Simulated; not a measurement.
## Al$_{4}$Ga$_{5}$P$_{9}$: geometry relaxation (part 3 of 3)

Continued. System: Al$_{4}$Ga$_{5}$P$_{9}$ (slab, 18 atoms in the cell). Method: DFT PBEsol, scalar-relativistic, plane waves, PAW, no spin polarisation; cutoff 420 eV, 7×3×1 k-mesh, Gaussian smearing of 0.05 eV. The structure derives from a Materials Project entry. It belongs to a series of runs on one base structure; here: (1 0 2) slab, atoms relaxed.

Geometry of the input (Å; fractional positions):
```
3.8591  0.0000  0.0000
0.0000  9.4498  0.0000
0.0000  0.0000  23.9079
Ga 0.0000  0.3335  0.3137
P  0.0000  0.5834  0.3138
P  0.5000  0.2504  0.3602
Al 0.5000  0.0003  0.3603
Ga 0.0000  0.6671  0.4068
P  0.0000  0.9170  0.4069
P  0.5000  0.5840  0.4533
Al 0.5000  0.3339  0.4534
Ga 0.0000  0.0006  0.5000
P  0.0000  0.2505  0.5000
P  0.5000  0.9175  0.5465
Al 0.5000  0.6674  0.5465
Ga 0.0000  0.3342  0.5931
P  0.0000  0.5841  0.5932
P  0.5000  0.2511  0.6396
Al 0.5000  0.0010  0.6397
Ga 0.0000  0.6677  0.6862
P  0.0000  0.9176  0.6863
```

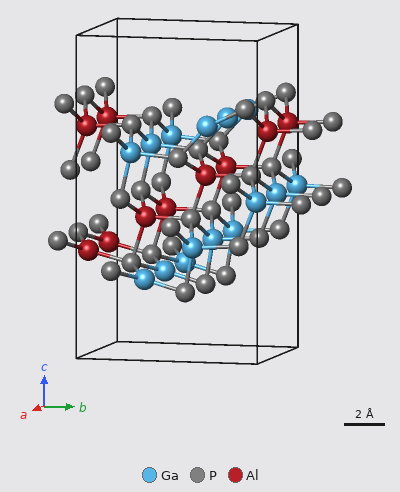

Figure 1. The geometry at step 6 of the log (ball-and-stick view of the 2 × 1 repeat of the cell, with the vacuum cut short, seen slightly off an axis; bonded neighbours outside the cell are drawn too).

### What the program printed, continued
```
  k-point 7: bands = ["-15.6379", "-15.4727", "-15.4561", "-15.4121", "-15.4004", "-15.3983", "-15.3298", "-15.3141", "-15.2961", "-15.2530", "-15.1791", "-15.1576", "-15.1256", "-15.0649", "-15.0531", "-14.9273", "-14.9152", "-14.8519", "-14.8164", "-14.8037", "-14.6329", "-14.6105", "-14.5691", "-14.5057", "-14.4950", "-11.2824", "-11.0113", "-10.9219", "-10.5469", "-10.3798", "-10.1337", "-10.0224", "-9.7646", "-9.2620", "-6.8944", "-6.6921", "-6.6466", "-6.4103", "-6.2661", "-5.8187", "-5.6767", "-5.2831", "-5.1652", "-4.4050", "-3.9819", "-3.7550", "-3.4835", "-3.3766", "-3.2675", "-3.1247", "-2.8545", "-2.7718", "-2.5495", "-2.4549", "-2.3206", "-2.1062", "-1.8531", "-1.7336", "-1.6332", "-1.0192", "-0.8056", "0.4306", "0.8136", "0.9508", "1.4591", "1.7122", "1.8214", "1.9970", "2.4137", "2.5356", "2.6825", "3.1051", "3.1989", "3.3708", "3.5957", "3.6580", "3.9079", "4.1213", "4.1937"]
--- Relaxed structure (11 steps of the walk, 10 accepted, 0 SCFs on fresh bases) ---
  F+E_penalty+E_count = -27476.99925683 eV   max|allowed force component| = 1.528e-2 eV/Å
  atoms:
    - { symbol: Ga, position: [1.1863003541902584e-17, 0.3771820907712372, 0.32962263966448435] }
    - { symbol: P, position: [4.232910427788115e-18, 0.5990088896573467, 0.30084780665710914] }
    - { symbol: P, position: [0.5, 0.2509687246042016, 0.3572096185889003] }
    - { symbol: Al, position: [0.5, 0.016985460207733637, 0.3844903617625791] }
    - { symbol: Ga, position: [-6.3384686777261925e-18, 0.6437766444652292, 0.39581558624339913] }
    - { symbol: P, position: [-5.0614139427308684e-18, 0.8983670128448924, 0.4077393164677803] }
    - { symbol: P, position: [0.5, 0.5776336360669468, 0.44789288977223385] }
    - { symbol: Al, position: [0.5, 0.3283071876874881, 0.4552070712201822] }
    - { symbol: Ga, position: [-2.7084776614966978e-18, -0.009325131543229273, 0.5030152604402145] }
    - { symbol: P, position: [-2.5776861727997144e-18, 0.24104888437567784, 0.500464481685724] }
    - { symbol: P, position: [0.5, 0.9080162053341244, 0.5503046966469538] }
    - { symbol: Al, position: [0.5, 0.6576064858990543, 0.5406538956681995] }
    - { symbol: Ga, position: [-9.477089843104976e-18, 0.29932343448496723, 0.5995302347898736] }
    - { symbol: P, position: [-6.740160844771551e-18, 0.559283725182637, 0.5843122361465887] }
    - { symbol: P, position: [0.5, 0.25091382841977145, 0.6499460508819529] }
    - { symbol: Al, position: [0.5, 0.003982313524029954, 0.6457925694954364] }
    - { symbol: Ga, position: [1.760009979669709e-17, 0.732468562299272, 0.6484630300726204] }
    - { symbol: P, position: [2.229067476606868e-18, 0.9258215101186203, 0.6982129505957683] }
```

### Trajectory as extended XYZ (Å, eV, eV/Å), 11 frames, from step=1 to step=11
```
18
Lattice="3.8591 0.0000 0.0000 0.0000 9.4498 0.0000 0.0000 0.0000 23.9079" Properties=species:S:1:pos:R:3:forces:R:3 step=1 energy=-27474.89914
Ga    0.0000    3.1519    7.5000    0.0000   1.3366   1.1425
P     0.0000    5.5134    7.5014    0.0000  -0.0733  -0.5317
P     1.9295    2.3665    8.6119    0.0000  -0.9175  -1.2922
Al    1.9295    0.0030    8.6133    0.0000   0.1730   1.0113
Ga    0.0000    6.3039    9.7266    0.0000  -0.7173  -0.1990
P     0.0000    8.6653    9.7281    0.0000  -0.2782  -1.0223
P     1.9295    5.5184   10.8385    0.0000   0.0525   0.1063
Al    1.9295    3.1549   10.8399    0.0000   0.1624   0.6453
Ga    0.0000    0.0060   11.9532    0.0000   0.2300   0.6307
P     0.0000    2.3675   11.9547    0.0000  -0.0780  -0.6677
P     1.9295    8.6703   13.0651    0.0000  -0.1274  -0.6082
Al    1.9295    6.3069   13.0666    0.0000   0.1802   0.1027
Ga    0.0000    3.1580   14.1799    0.0000  -0.4790   0.6420
P     0.0000    5.5194   14.1813    0.0000  -0.4412  -0.0776
P     1.9295    2.3725   15.2917    0.0000   0.3046  -0.0432
Al    1.9295    0.0090   15.2932    0.0000  -0.0150   0.4068
Ga    0.0000    6.3099   16.4065    0.0000   0.9017  -0.4912
P     0.0000    8.6713   16.4079    0.0000  -0.2139   0.2453
18
Lattice="3.8591 0.0000 0.0000 0.0000 9.4498 0.0000 0.0000 0.0000 23.9079" Properties=species:S:1:pos:R:3:forces:R:3 step=2 energy=-27475.70180
Ga    0.0000    3.2994    7.6271    0.0000   1.1566   0.8645
P     0.0000    5.6064    7.4095    0.0000  -0.2450  -0.1766
P     1.9295    2.3240    8.5668    0.0000  -0.4302  -0.8668
Al    1.9295   -0.0094    8.7117    0.0000   0.0634   0.6707
Ga    0.0000    6.2213    9.6912    0.0000  -0.5891  -0.3560
P     0.0000    8.5913    9.7096    0.0000  -0.1031  -0.5947
P     1.9295    5.5076   10.8486    0.0000  -0.0167  -0.0157
Al    1.9295    3.1493   10.8364    0.0000   0.0428   0.3898
Ga    0.0000    0.0043   11.9577    0.0000   0.1247   0.3602
P     0.0000    2.3588   11.9224    0.0000  -0.0729  -0.4124
P     1.9295    8.6640   13.0446    0.0000  -0.0843  -0.2722
Al    1.9295    6.3042   13.0751    0.0000   0.1031   0.0698
Ga    0.0000    3.0918   14.2030    0.0000  -0.4611   0.3892
P     0.0000    5.4573   14.1555    0.0000  -0.1956   0.0187
P     1.9295    2.3761   15.3226    0.0000   0.1395   0.0808
Al    1.9295    0.0097   15.3094    0.0000   0.0514   0.0651
Ga    0.0000    6.3975   16.3234    0.0000   0.7203  -0.5752
P     0.0000    8.7145   16.4451    0.0000  -0.2035   0.3591
18
Lattice="3.8591 0.0000 0.0000 0.0000 9.4498 0.0000 0.0000 0.0000 23.9079" Properties=species:S:1:pos:R:3:forces:R:3 step=3 energy=-27476.24570
Ga    0.0000    3.4415    7.7604    0.0000   0.1097   0.5400
P     0.0000    5.6212    7.3717    0.0000   0.2929  -0.2028
P     1.9295    2.3033    8.5002    0.0000  -0.0195  -0.3249
Al    1.9295   -0.0024    8.7891    0.0000   0.2120   0.4101
Ga    0.0000    6.1449    9.6371    0.0000  -0.1968  -0.1975
P     0.0000    8.5541    9.6764    0.0000  -0.2542  -0.1359
P     1.9295    5.4960   10.8411    0.0000  -0.0176   0.0384
Al    1.9295    3.1403   10.8398    0.0000  -0.0726  -0.0565
Ga    0.0000    0.0053   11.9720    0.0000   0.0202  -0.0163
P     0.0000    2.3474   11.8926    0.0000  -0.0304   0.0101
P     1.9295    8.6559   13.0304    0.0000  -0.0508   0.0223
Al    1.9295    6.3032   13.0771    0.0000  -0.0303  -0.0776
Ga    0.0000    3.0222   14.2337    0.0000  -0.3096   0.0402
P     0.0000    5.4167   14.1402    0.0000  -0.1552   0.0442
P     1.9295    2.3773   15.3611    0.0000  -0.0167   0.2194
Al    1.9295    0.0105   15.3175    0.0000   0.0355  -0.0621
Ga    0.0000    6.4941   16.2185    0.0000   0.4146  -0.5986
P     0.0000    8.7365   16.5008    0.0000   0.0684   0.3468
18
Lattice="3.8591 0.0000 0.0000 0.0000 9.4498 0.0000 0.0000 0.0000 23.9079" Properties=species:S:1:pos:R:3:forces:R:3 step=4 energy=-27476.57701
Ga    0.0000    3.5073    7.8536    0.0000   0.2442   0.0577
P     0.0000    5.6620    7.3300    0.0000  -0.0204  -0.0842
P     1.9295    2.3157    8.4598    0.0000  -0.0251   0.0553
Al    1.9295    0.0410    8.8934    0.0000   0.1156   0.2722
Ga    0.0000    6.0993    9.5934    0.0000  -0.0692  -0.0797
P     0.0000    8.5102    9.6731    0.0000  -0.0325   0.0293
P     1.9295    5.4738   10.8263    0.0000  -0.0211  -0.0057
Al    1.9295    3.1140   10.8277    0.0000  -0.0109  -0.1068
Ga    0.0000   -0.0060   11.9670    0.0000  -0.1051  -0.0802
P     0.0000    2.3339   11.8944    0.0000  -0.0485   0.0799
P     1.9295    8.6378   13.0360    0.0000  -0.0201   0.1114
Al    1.9295    6.2832   13.0574    0.0000  -0.1108  -0.0291
Ga    0.0000    2.9453   14.2546    0.0000  -0.2115   0.0505
P     0.0000    5.3644   14.1094    0.0000  -0.0446   0.1485
P     1.9295    2.3679   15.4268    0.0000  -0.0037   0.0780
Al    1.9295    0.0119   15.3223    0.0000  -0.0536  -0.0074
Ga    0.0000    6.6110   16.0607    0.0000   0.5151  -0.7131
P     0.0000    8.7954   16.5739    0.0000  -0.0974   0.2242
18
Lattice="3.8591 0.0000 0.0000 0.0000 9.4498 0.0000 0.0000 0.0000 23.9079" Properties=species:S:1:pos:R:3:forces:R:3 step=5 energy=-27476.78909
Ga    0.0000    3.5442    7.8729    0.0000   0.0136   0.0195
P     0.0000    5.6722    7.3068    0.0000   0.0596  -0.0965
P     1.9295    2.3242    8.4596    0.0000   0.0611   0.0968
Al    1.9295    0.0684    8.9638    0.0000   0.1066   0.1821
Ga    0.0000    6.0825    9.5711    0.0000  -0.0176   0.0003
P     0.0000    8.4974    9.6830    0.0000  -0.0314   0.0644
P     1.9295    5.4669   10.8195    0.0000  -0.0254  -0.0405
Al    1.9295    3.1058   10.8257    0.0000  -0.0132  -0.0776
Ga    0.0000   -0.0279   11.9656    0.0000  -0.0849  -0.0423
P     0.0000    2.3184   11.9020    0.0000  -0.0335   0.0710
P     1.9295    8.6207   13.0540    0.0000  -0.0410   0.1026
Al    1.9295    6.2611   13.0531    0.0000  -0.0926  -0.0859
Ga    0.0000    2.8963   14.2674    0.0000  -0.1829   0.0563
P     0.0000    5.3312   14.1003    0.0000   0.0022   0.0819
P     1.9295    2.3564   15.4523    0.0000  -0.0361   0.0430
Al    1.9295    0.0022   15.3347    0.0000   0.0678   0.0164
Ga    0.0000    6.7252   15.9025    0.0000   0.4292  -0.5037
P     0.0000    8.8228   16.6256    0.0000  -0.1800   0.1112
18
Lattice="3.8591 0.0000 0.0000 0.0000 9.4498 0.0000 0.0000 0.0000 23.9079" Properties=species:S:1:pos:R:3:forces:R:3 step=6 energy=-27476.92550
Ga    0.0000    3.5631    7.8824    0.0000   0.0659  -0.0438
P     0.0000    5.6857    7.2809    0.0000  -0.0314  -0.0326
P     1.9295    2.3427    8.4756    0.0000   0.0293   0.0735
Al    1.9295    0.1021    9.0360    0.0000   0.0340   0.1353
Ga    0.0000    6.0741    9.5545    0.0000   0.0149  -0.0428
P     0.0000    8.4903    9.7035    0.0000   0.0033   0.0243
P     1.9295    5.4557   10.7972    0.0000  -0.0041  -0.0184
Al    1.9295    3.0961   10.8298    0.0000  -0.0151   0.0191
Ga    0.0000   -0.0521   11.9746    0.0000  -0.0511   0.0161
P     0.0000    2.3023   11.9178    0.0000  -0.0273   0.0288
P     1.9295    8.6000   13.0826    0.0000  -0.0213   0.0256
Al    1.9295    6.2355   13.0280    0.0000  -0.0849  -0.0696
Ga    0.0000    2.8467   14.2871    0.0000  -0.0459   0.0227
P     0.0000    5.3077   14.0830    0.0000   0.0014  -0.0454
P     1.9295    2.3534   15.4786    0.0000  -0.0430   0.0406
Al    1.9295    0.0103   15.3513    0.0000   0.0760   0.0972
Ga    0.0000    6.8346   15.7377    0.0000   0.1572  -0.2522
P     0.0000    8.8197   16.6594    0.0000  -0.0561   0.0210
18
Lattice="3.8591 0.0000 0.0000 0.0000 9.4498 0.0000 0.0000 0.0000 23.9079" Properties=species:S:1:pos:R:3:forces:R:3 step=7 energy=-27476.99002
Ga    0.0000    3.5864    7.8715    0.0000  -0.1340   0.0669
P     0.0000    5.6868    7.2238    0.0000   0.0667  -0.0605
P     1.9295    2.3703    8.5171    0.0000   0.0100   0.0172
Al    1.9295    0.1477    9.1541    0.0000   0.0427   0.0094
Ga    0.0000    6.0784    9.4980    0.0000   0.0235  -0.0014
P     0.0000    8.4915    9.7493    0.0000  -0.0213  -0.0415
P     1.9295    5.4454   10.7366    0.0000   0.0156   0.0216
Al    1.9295    3.0864   10.8686    0.0000   0.0348  -0.0263
Ga    0.0000   -0.0795   12.0185    0.0000  -0.0179  -0.0182
P     0.0000    2.2801   11.9575    0.0000  -0.0101  -0.0077
P     1.9295    8.5766   13.1287    0.0000  -0.0163   0.0255
Al    1.9295    6.2080   12.9583    0.0000  -0.0222  -0.0503
Ga    0.0000    2.8195   14.3223    0.0000   0.0274   0.0360
P     0.0000    5.2826   14.0046    0.0000   0.0032  -0.0145
P     1.9295    2.3618   15.5279    0.0000   0.0188  -0.0185
Al    1.9295    0.0327   15.3908    0.0000  -0.0138   0.1230
Ga    0.0000    6.9037   15.5559    0.0000   0.1718   0.0616
P     0.0000    8.7899   16.6762    0.0000  -0.1778  -0.1220
18
Lattice="3.8591 0.0000 0.0000 0.0000 9.4498 0.0000 0.0000 0.0000 23.9079" Properties=species:S:1:pos:R:3:forces:R:3 step=8 energy=-27476.96522 accepted=F
Ga    0.0000    3.5688    7.8925    0.0000  -0.0660  -0.0261
P     0.0000    5.6582    7.1969    0.0000   0.0436  -0.0214
P     1.9295    2.3812    8.5477    0.0000  -0.0114  -0.0011
Al    1.9295    0.1619    9.1640    0.0000   0.0372   0.0336
Ga    0.0000    6.0826    9.4683    0.0000  -0.0954  -0.0165
P     0.0000    8.4783    9.7020    0.0000  -0.0098  -0.0373
P     1.9295    5.4546   10.7172    0.0000   0.1033  -0.0209
Al    1.9295    3.1062   10.8998    0.0000  -0.1693   0.0372
Ga    0.0000   -0.1591   11.9702    0.0000   0.3623   0.2231
P     0.0000    2.2360   11.9555    0.0000   0.0754   0.0337
P     1.9295    8.6032   13.1562    0.0000  -0.1147   0.1057
Al    1.9295    6.2427   12.9255    0.0000  -0.0289   0.0303
Ga    0.0000    2.8485   14.3337    0.0000  -0.1078  -0.1448
P     0.0000    5.3010   13.9616    0.0000  -0.0400  -0.0005
P     1.9295    2.3894   15.5345    0.0000   0.0319   0.0916
Al    1.9295    0.0585   15.5013    0.0000  -0.0311  -0.2824
Ga    0.0000    6.9199   15.5139    0.0000  -0.0218  -0.0563
P     0.0000    8.7360   16.7191    0.0000   0.0428   0.0519
18
Lattice="3.8591 0.0000 0.0000 0.0000 9.4498 0.0000 0.0000 0.0000 23.9079" Properties=species:S:1:pos:R:3:forces:R:3 step=9 energy=-27476.99849
Ga    0.0000    3.5668    7.8833    0.0000   0.0713  -0.0427
P     0.0000    5.6672    7.1889    0.0000  -0.0658   0.0412
P     1.9295    2.3746    8.5365    0.0000  -0.0130   0.0172
Al    1.9295    0.1634    9.1894    0.0000  -0.0359   0.0155
Ga    0.0000    6.0792    9.4632    0.0000   0.0227  -0.0077
P     0.0000    8.4866    9.7463    0.0000   0.0366   0.0051
P     1.9295    5.4598   10.7116    0.0000  -0.0132  -0.0127
Al    1.9295    3.1031   10.8807    0.0000   0.0090   0.0001
Ga    0.0000   -0.0863   12.0270    0.0000  -0.0133  -0.0056
P     0.0000    2.2819   11.9636    0.0000  -0.0290   0.0039
P     1.9295    8.5766   13.1586    0.0000   0.0307  -0.0092
Al    1.9295    6.2110   12.9305    0.0000  -0.0002  -0.0076
Ga    0.0000    2.8238   14.3335    0.0000   0.0081   0.0159
P     0.0000    5.2807   13.9714    0.0000   0.0199   0.0204
P     1.9295    2.3712   15.5429    0.0000   0.0058  -0.0146
Al    1.9295    0.0393   15.4412    0.0000  -0.0097  -0.0256
Ga    0.0000    6.9226   15.5033    0.0000  -0.0751  -0.0514
P     0.0000    8.7467   16.6879    0.0000   0.0511   0.0578
18
Lattice="3.8591 0.0000 0.0000 0.0000 9.4498 0.0000 0.0000 0.0000 23.9079" Properties=species:S:1:pos:R:3:forces:R:3 step=10 energy=-27476.99926
Ga    0.0000    3.5643    7.8806    0.0000  -0.0044   0.0115
P     0.0000    5.6605    7.1926    0.0000   0.0111  -0.0108
P     1.9295    2.3716    8.5401    0.0000   0.0006  -0.0029
Al    1.9295    0.1605    9.1924    0.0000   0.0095  -0.0061
Ga    0.0000    6.0835    9.4631    0.0000  -0.0049   0.0013
P     0.0000    8.4894    9.7482    0.0000  -0.0153  -0.0002
P     1.9295    5.4585   10.7082    0.0000   0.0015   0.0095
Al    1.9295    3.1024   10.8831    0.0000  -0.0035  -0.0020
Ga    0.0000   -0.0881   12.0260    0.0000   0.0064   0.0047
P     0.0000    2.2779   11.9651    0.0000   0.0097  -0.0065
P     1.9295    8.5805   13.1566    0.0000  -0.0110  -0.0005
Al    1.9295    6.2142   12.9259    0.0000  -0.0012  -0.0008
Ga    0.0000    2.8285   14.3335    0.0000  -0.0027   0.0026
P     0.0000    5.2851   13.9697    0.0000  -0.0050  -0.0040
P     1.9295    2.3711   15.5389    0.0000   0.0005   0.0044
Al    1.9295    0.0376   15.4396    0.0000   0.0068   0.0010
Ga    0.0000    6.9217   15.5034    0.0000   0.0020   0.0056
P     0.0000    8.7488   16.6928    0.0000  -0.0002  -0.0069
18
Lattice="3.8591 0.0000 0.0000 0.0000 9.4498 0.0000 0.0000 0.0000 23.9079" Properties=species:S:1:pos:R:3:forces:R:3 step=11 energy=-27476.99926
Ga    0.0000    3.5643    7.8806    0.0000  -0.0046   0.0115
P     0.0000    5.6605    7.1926    0.0000   0.0113  -0.0110
P     1.9295    2.3716    8.5401    0.0000   0.0006  -0.0029
Al    1.9295    0.1605    9.1924    0.0000   0.0095  -0.0060
Ga    0.0000    6.0835    9.4631    0.0000  -0.0048   0.0015
P     0.0000    8.4894    9.7482    0.0000  -0.0153  -0.0003
P     1.9295    5.4585   10.7082    0.0000   0.0016   0.0095
Al    1.9295    3.1024   10.8831    0.0000  -0.0035  -0.0019
Ga    0.0000   -0.0881   12.0260    0.0000   0.0065   0.0047
P     0.0000    2.2779   11.9651    0.0000   0.0097  -0.0066
P     1.9295    8.5805   13.1566    0.0000  -0.0112  -0.0006
Al    1.9295    6.2142   12.9259    0.0000  -0.0011  -0.0008
Ga    0.0000    2.8285   14.3335    0.0000  -0.0027   0.0027
P     0.0000    5.2851   13.9697    0.0000  -0.0049  -0.0040
P     1.9295    2.3711   15.5389    0.0000   0.0006   0.0044
Al    1.9295    0.0376   15.4396    0.0000   0.0068   0.0011
Ga    0.0000    6.9217   15.5034    0.0000   0.0021   0.0057
P     0.0000    8.7488   16.6928    0.0000  -0.0003  -0.0069
```

### Summary

| quantity | value |
| --- | --- |
| outcome | converged |
| electrons treated | 122 |
| free energy | −27476.9993 eV |
| work function, top face | 4.78 eV |
| work function, bottom face | 4.18 eV |
| Fermi energy | 0.419 eV |
| gap on the k-point mesh | none (metallic) |
| final volume | 871.86 Å³ |
| work function (upper face) | 4.78 eV |
| largest force (length of the vector) at the end | 0.016 eV/Å |
| hardware | 2 threads of AMD EPYC (Zen 3), 32 GiB of memory available, shared host |
| wall time | 8.8 min (CPU time 17 min) |
| peak memory | 1.4 GiB |

### Notes

Warnings of the run: the exchange-correlation potential is rough where the density is thin.
